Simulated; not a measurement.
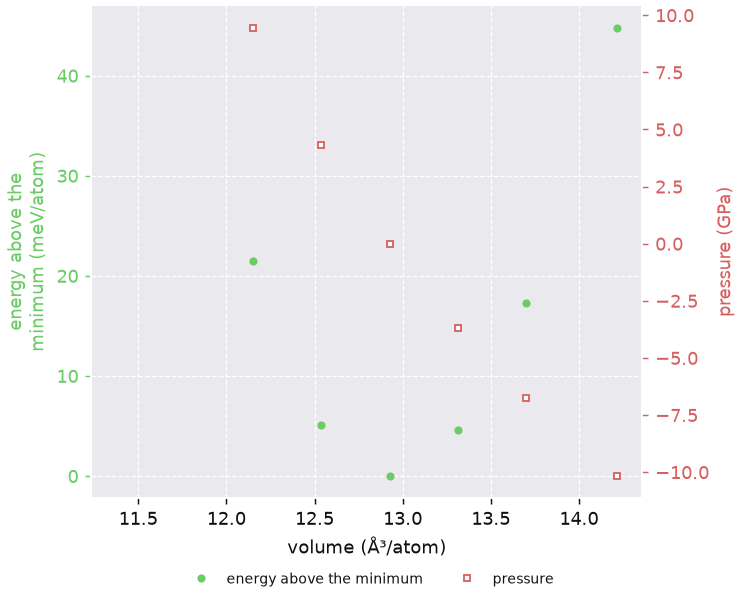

The picture above shows the energy above the minimum and pressure against volume for AlCu, space group Pm-3m (No. 221).

The given structure:
```yaml
crystal:
  lattice:
    - [2.95684, 0.00000, 0.00000]
    - [0.00000, 2.95684, 0.00000]
    - [0.00000, 0.00000, 2.95684]
  atoms:
    - { symbol: Al, position: [0.00000, 0.00000, 0.00000] }
    - { symbol: Cu, position: [0.50000, 0.50000, 0.50000] }
```

Computed with an electronic-structure code: third-order Birch-Murnaghan fit to density functional energies at scaled volumes of the given relaxed cell, shape and atoms relaxed at each volume (as far as symmetry leaves them free); energies count from the fitted minimum; plane waves with PAW datasets, Γ-centred k mesh. Level: r2SCAN, no spin polarisation.

wave cutoff 500 eV; k mesh 14×14×14; occupations Gaussian; smearing width 0.1 eV.

The points at volume 11.375 Å³/atom and 11.762 Å³/atom are left out of the plot. What values does the calculation give there?

| volume (Å³/atom) | energy above the minimum (meV/atom) | pressure (GPa) |
| --- | --- | --- |
| 11.375 | 97.6 | 22.74 |
| 11.762 | 51.5 | 15.54 |

Wall-clock times with 2 atoms in the input, where recorded: r2SCAN single point (7 runs), 5.2 to 7.3 s each; r2SCAN cell relaxation, 36 s. They ran on one thread of Arm Neoverse V2 or Intel Xeon Platinum 8259CL (Skylake/Cascade Lake). This isn't a like-for-like benchmark. The hosts were shared with other jobs. The program was a development build.
